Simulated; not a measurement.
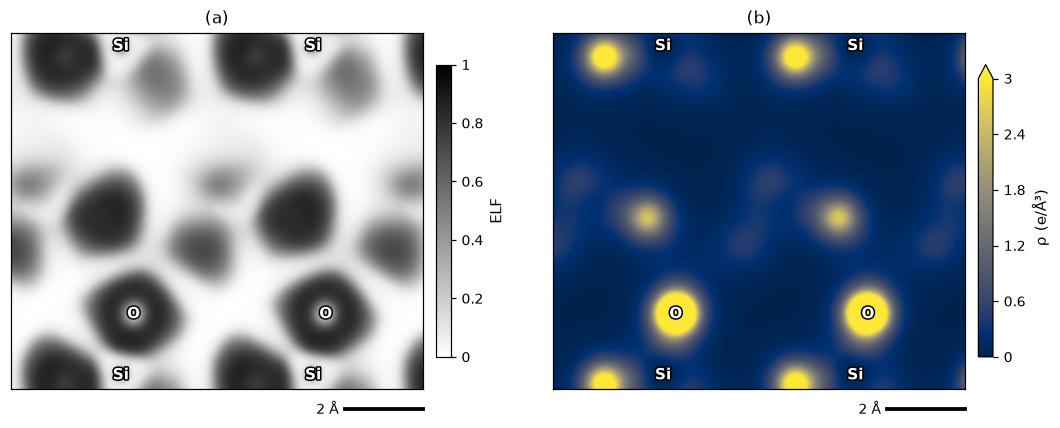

The picture shows: SiO₂. (a) electron localisation function; (b) valence electron density on the (111) plane of the calculation cell.

Space group P4₁2₁2 (the run itself found P212121).

Computed with DFT LDA, scalar-relativistic, plane waves, PAW.

**Interpret the plot.**

- Atoms in the plane: Si and O.
- Atoms just off the plane (Si, 0.4 Å away and O, 0.4 Å away) can leave unmarked features too.
- Si–O (1.61 Å): the density is about 1.3 e/Å³ at the midpoint; the ELF peaks at about 0.85 between the atoms: a short, strongly polar bond.
- Between the atoms the lowest density in this plane is 0.006 e/Å³.
- The ELF also peaks beside O, away from the bonds: lone-pair regions.

Cost: the LDA single point behind this (24 atoms in its input) took 5.7 min of wall time on 4 threads of Intel Xeon at 2.5 GHz (Skylake/Cascade Lake), with a peak memory of 3.3 GiB. The host was shared, so the time is rough. The program was a development build.
